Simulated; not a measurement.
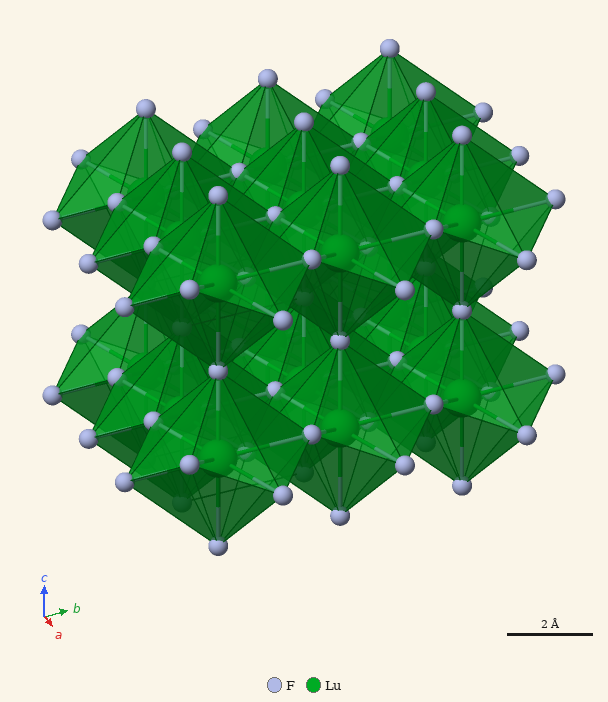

The input geometry (polyhedral view of the cell of the calculation, repeated 2 × 2 × 2, seen slightly off an axis; polyhedra are completed across the faces of the cell).

Single-point calculation of LuF3

The run: single-point calculation of LuF3 (P-3m1, 4 atoms in the cell). Method and program: DFT, PBE, plane waves, PAW, spin-orbit coupling.

The structure derives from a Materials Project entry. Some settings of this run were made unusual or wrong on purpose.

The input:
```yaml
crystal:
  lattice:
    - [3.926080474439, 0.0, 0.0]
    - [-1.963040237219, 3.400085428166, 0.0]
    - [0.0, 0.0, 4.3065327981]
  atoms:
    - { symbol: F, position: [0.3333333333333, 0.6666666666667, 0.6040231993] }
    - { symbol: F, position: [0.6666666666667, 0.3333333333333, 0.3959768007] }
    - { symbol: F, position: [0.0, 0.0, 0.0] }
    - { symbol: Lu, position: [0.0, 0.0, 0.5] }
basis:
  ecutwfc: 420
  ecutrho_ratio: 4
kpoints:
  mp_grid: { grid: [8, 7, 7] }
hamiltonian:
  xc: pbe
scf:
  occupations: { method: gaussian, width: 0.05 }
  max_iter: 75
output:
  forces: true
  stress: true
magnetization:
  noncollinear: true
  spin_orbit: true
```

Command:
```bash
dft run input.yaml --threads 4 --pin off --max-ram 8192MiB --backend cpu --events-out ev --progress --plain --runs-dir out
```

The program's output:
```
Warning: crystal.symmetry: narrowed to the stabiliser of the k-point mesh — unitary ops 12 → 2, anti-unitary 12 → 2; excluded 20 operations that carry a point of the 8×7×7 mesh (shift [0, 0, 0]) off the mesh (the run samples exactly the mesh kpoints.mp_grid names, as under crystal.symmetry.detect: false, and its converged state has the mesh's symmetry, not the crystal's; ε∞, the Born charges and the force constants of a linear response (`dielectric:` by the response, `phonons.method: dfpt`) are averaged over those of the crystal's operations that the state keeps within a tolerance, where `mesh_tensors`, `unaveraged_element` or `gamma_mean_max_change_ev_ang2` stands beside them; a row that `dielectric.field_direction` solves alone is averaged likewise, with nothing beside; a Γ-centred mesh of equal divisions is mapped onto itself by every operation and keeps the whole group, as does a half-shifted one under kpoints.further_shifts: images)
Engine: dft, aarch64-unknown-linux-gnu
Pseudopotentials: kind: paw_fr
Pseudopotential: F, paw_fr, valence charge 7, recommended cutoff 420 eV (normal), F.paw#standard-fr
Pseudopotential: Lu, paw_fr, valence charge 25, recommended cutoff 420 eV (normal), Lu.paw#standard-fr
Functional definition: PBE
  parameter kappa = 0.804
  parameter beta = 0.06672455060314922
  exchange = pbe_x(kappa = kappa, mu = beta*pi^2/3)
  correlation = pbe_c(beta = beta)
non-collinear run that drives no moment, with spin-orbit: no starting moment large enough to seed its density (crystal.atoms[].spin), no starting occupations that ask for one, no magnetisation constraint and no magnetic field, so the semilocal B_xc is pinned to zero
Crystal: 4 atoms, lattice volume = 57.488 Å³
Basis set: ecut = 420 eV, 1143 PW (Γ), exchange–correlation on 54×54×60 points (8 copies of the dense FFT grid, shifted against one another)
Bands: 56, of which v1, the nominal top of the filled ones, is band 46 counted from 1 (45 counted from 0)
Symmetry: 2 space group operations + 2 with time reversal
k-points: 197 of 392
Projection manifold: j_resolved (fully-relativistic pseudo-atomic orbitals)
Non-local potential: F, projectors of the file, l = 0: 2, l = 1: 4, l = 2: 2
Non-local potential: Lu, projectors of the file, l = 0: 3, l = 1: 4, l = 2: 4, l = 3: 6
PAW form: soft (Blöchl's): semilocal exchange-correlation on the pseudo side does not see the compensation charge
PAW one-centre angular grid: F, 110 points (default); XC on 64 Gauss nodes
PAW one-centre angular grid: Lu, 590 points (default); XC on 64 Gauss nodes
Initial density: superposition of atomic densities (chi_scale 0.1, normalization cell, long waves kept (reshape's long-wave potential 0.02 eV rms))
Initial wavefunctions: pseudopotential atomic-orbital guess
Functional: x = pbe(κ = 0.804, μ = 0.2195149727645171), c = pbe(β = 0.06672455060314922)
SCF iter   1: F=—  HF=-17190.379323 eV  |F-HF|=—  |Δ(HF+E_count)|=         —  Δρ=2.16e-1  dr2=2.82e1  dr2_m=0.00e0 (ungated)  ethr=3.10e-3  |M|=0.00e0 ∫|m|=0.00e0 μB  |m|>n=0.0e0 m-floor=0.0e0 τ_xc=0.0e0  β_m=0.30  ⟨swp⟩=6.7  Hψ=28841  notcnv=0  defer=2
preconditioner: auto → Resta (q_TF=auto, 2.629 Å⁻¹)  ε∞=5.0  [insulator: Δε(μ)=2.712 eV  Ē_g=15.780 eV  σ=0.050 eV  W_gap=1.00  n_scr=20 (ndim 8)  ℏωp=31.7 eV  f_vac=0.158  D(μ)=0.00/eV (n_scr^D=0)  ε∞_Penn≈5.0]
spin=Noncollinear: Resta preconditioning applied to the charge; magnetization (m_x, m_y, m_z) channels mix plain (no charge-response kernel on spin).
SCF iter   2: F=—  HF=-17184.442276 eV  |F-HF|=—  |Δ(HF+E_count)|=    5.94e0  Δρ=7.77e-2  dr2=4.85e0  dr2_m=0.00e0 (ungated)  ethr=3.10e-3  |M|=0.00e0 ∫|m|=0.00e0 μB  |m|>n=0.0e0 m-floor=0.0e0 τ_xc=0.0e0  β_m=0.36  ⟨swp⟩=4.0  Hψ=15757  notcnv=0  defer=804
SCF iter   3: F=—  HF=-17182.910166 eV  |F-HF|=—  |Δ(HF+E_count)|=    1.53e0  Δρ=4.32e-2  dr2=1.69e0  dr2_m=0.00e0 (ungated)  ethr=3.10e-3  |M|=0.00e0 ∫|m|=0.00e0 μB  |m|>n=0.0e0 m-floor=0.0e0 τ_xc=0.0e0  β_m=0.49  ⟨swp⟩=3.2  Hψ=10848  notcnv=0  defer=804
SCF iter   4: F=—  HF=-17182.197510 eV  |F-HF|=—  |Δ(HF+E_count)|=   7.13e-1  Δρ=1.40e-2  dr2=1.50e-1  dr2_m=0.00e0 (ungated)  ethr=3.10e-3  |M|=0.00e0 ∫|m|=0.00e0 μB  |m|>n=0.0e0 m-floor=0.0e0 τ_xc=0.0e0  β_m=0.58  ⟨swp⟩=4.0  Hψ=15078  notcnv=0  defer=772
SCF iter   5: F=—  HF=-17182.224724 eV  |F-HF|=—  |Δ(HF+E_count)|=   2.72e-2  Δρ=7.23e-3  dr2=4.40e-2  dr2_m=0.00e0 (ungated)  ethr=3.25e-4  |M|=0.00e0 ∫|m|=0.00e0 μB  |m|>n=0.0e0 m-floor=0.0e0 τ_xc=0.0e0  β_m=0.70  ⟨swp⟩=3.8  Hψ=13691  notcnv=0  defer=768
SCF iter   6: F=—  HF=-17182.228519 eV  |F-HF|=—  |Δ(HF+E_count)|=   3.79e-3  Δρ=3.30e-3  dr2=5.96e-3  dr2_m=0.00e0 (ungated)  ethr=9.58e-5  |M|=0.00e0 ∫|m|=0.00e0 μB  |m|>n=0.0e0 m-floor=0.0e0 τ_xc=0.0e0  β_m=0.69  ⟨swp⟩=3.4  Hψ=12294  notcnv=0  defer=768
SCF iter   7: F=—  HF=-17182.228533 eV  |F-HF|=—  |Δ(HF+E_count)|=   1.35e-5  Δρ=1.46e-3  dr2=1.61e-3  dr2_m=0.00e0 (ungated)  ethr=1.30e-5  |M|=0.00e0 ∫|m|=0.00e0 μB  |m|>n=0.0e0 m-floor=0.0e0 τ_xc=0.0e0  β_m=0.85  ⟨swp⟩=2.1  Hψ=11456  notcnv=0  defer=756
SCF iter   8: F=—  HF=-17182.230072 eV  |F-HF|=—  |Δ(HF+E_count)|=   1.54e-3  Δρ=5.84e-4  dr2=1.61e-4  dr2_m=0.00e0 (ungated)  ethr=3.51e-6  |M|=0.00e0 ∫|m|=0.00e0 μB  |m|>n=0.0e0 m-floor=0.0e0 τ_xc=0.0e0  β_m=0.92  ⟨swp⟩=2.7  Hψ=10702  notcnv=0  defer=756
SCF iter   9: F=—  HF=-17182.230272 eV  |F-HF|=—  |Δ(HF+E_count)|=   1.99e-4  Δρ=1.27e-4  dr2=1.16e-5  dr2_m=0.00e0 (ungated)  ethr=3.50e-7  |M|=0.00e0 ∫|m|=0.00e0 μB  |m|>n=0.0e0 m-floor=0.0e0 τ_xc=0.0e0  β_m=0.96  ⟨swp⟩=2.0  Hψ=9381  notcnv=0  defer=756
SCF iter  10: F=—  HF=-17182.230287 eV  |F-HF|=—  |Δ(HF+E_count)|=   1.59e-5  Δρ=3.18e-5  dr2=5.28e-7  dr2_m=0.00e0 (ungated)  ethr=2.51e-8  |M|=0.00e0 ∫|m|=0.00e0 μB  |m|>n=0.0e0 m-floor=0.0e0 τ_xc=0.0e0  β_m=0.98  ⟨swp⟩=2.3  Hψ=10163  notcnv=0  defer=756
SCF iter  11: F=-17182.230289 eV  HF=-17182.230289 eV  |F-HF|=1.93e-8  |Δ(HF+E_count)|=   1.21e-6  Δρ=4.33e-6  dr2=1.33e-8  dr2_m=0.00e0 (ungated)  ethr=2.17e-10  |M|=0.00e0 ∫|m|=0.00e0 μB  |m|>n=0.0e0 m-floor=0.0e0 τ_xc=0.0e0  ⟨swp⟩=6.7  Hψ=29825  notcnv=0
SCF 1 converged in 11 iterations: F = -17182.230289 eV  dr2 = 1.33e-8
  greatest PAW one-centre occupation: 0.997 electrons in one spin orbital (limit 2), on the Lu atom at site 3 (counted from 0), in its partial waves of l = 0
```

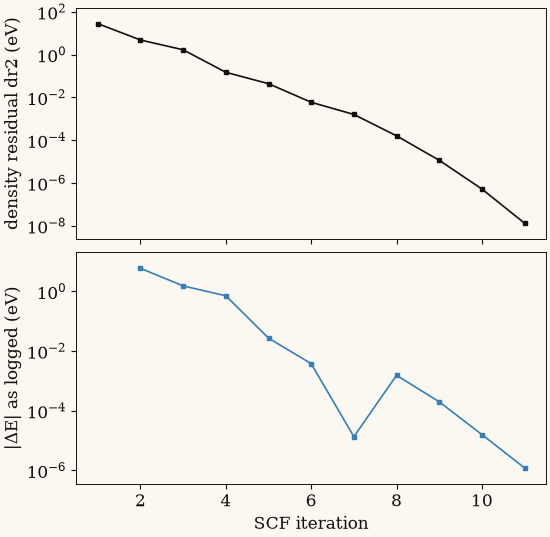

Convergence of the self-consistent field: density residual dr2 and size of the energy change against the SCF iteration. The residual falls at every step.

```
SCF converged after 11 iterations
Magnetization: |M| = 0.0000 μB,  M = (+0.0000, +0.0000, +0.0000) μB
Absolute magnetization: 0.0000 μB (∫|m|)
  site 0: m = (+0.0000, +0.0000, +0.0000) μB, |m| = 0.0000 μB  (R = 0.95 Å)
  site 1: m = (+0.0000, +0.0000, +0.0000) μB, |m| = 0.0000 μB  (R = 0.95 Å)
  site 2: m = (+0.0000, +0.0000, +0.0000) μB, |m| = 0.0000 μB  (R = 0.89 Å)
  site 3: m = (+0.0000, +0.0000, +0.0000) μB, |m| = 0.0000 μB  (R = 0.89 Å)
Free energy (F): -17182.230289 eV
Harris-Foulkes:  -17182.230289 eV  (|F-HF|=1.93e-8)
Internal energy: -17182.230289 eV  (E = F + TS)
E sigma→0 (E₀):  -17182.230289 eV
Fermi energy:    8.505366 eV
--- Per-component energies (eV) ---
  E_band       = -185.692776
  E_kinetic    = 1036.902208
  E_local      = -9415.606345  (includes V_loc(G=0)·N_el)
  E_nonlocal   = 797.080797
  E_hartree    = 3902.608224
  E_xc         = -457.895772
  E_vxc        = -565.545732  (∫ρ·V_xc dr)
  E_paw        = -7992.574532  (= ΣΔE_a)
  E_vpaw       = 156.255850  (= ΣTr[D̂ρ^β])
  E_aug_tail   = 0.006280  (compensation charges beyond the density's cutoff)
  E_ewald      = -5052.751148
  E_smearing   = -0.000000  (= −TS)
  E_closure    = 0.000000  (closes the sum)
  Σ components = -17182.230289   (vs F -17182.230289, Δ=0.00e0)
--- Forces (eV/Å), atoms counted from 1 ---
  atom   1  F     -0.00001527    -0.00001140     0.00780219
  atom   2  F      0.00001527     0.00001140    -0.00780219
  atom   3  F      0.00000000     0.00000000     0.00000000
  atom   4  Lu     0.00000000     0.00000000     0.00000000
  max |Σ_I F_I| component: 0.00e0 eV/Å
--- Stress (GPa, compression-positive) ---
        0.043825       0.000141       0.000018
        0.000141       0.043940      -0.000070
        0.000018      -0.000070       0.085921
  P = ⅓ Tr σ = 0.0579 GPa (0.579 kbar)
```

What the run reported:

```csv
quantity,value
outcome,converged
space group (tolerance 0.01 Å),P-3m1 (164)
electrons treated,46
free energy,−17182.2303 eV
Fermi energy,8.505 eV
net moment of the cell,0.00 μB
integrated absolute moment,0.00 μB
pressure,0.06 GPa
largest force (length of the vector),0.008 eV/Å
hardware,"4 threads of Arm Neoverse V2, 24 GiB of memory available, shared host"
wall time,28 s (CPU time 1.9 min)
peak memory,1.2 GiB
```

Remarks:

A setting was made wrong on purpose: a mesh that breaks the symmetry (`kpoints.mp_grid.grid`). It hardly changed the energy here: the run converged to that of the sound run within 1 meV per atom. The program warns: the k-point mesh lowers the symmetry that the run can use.
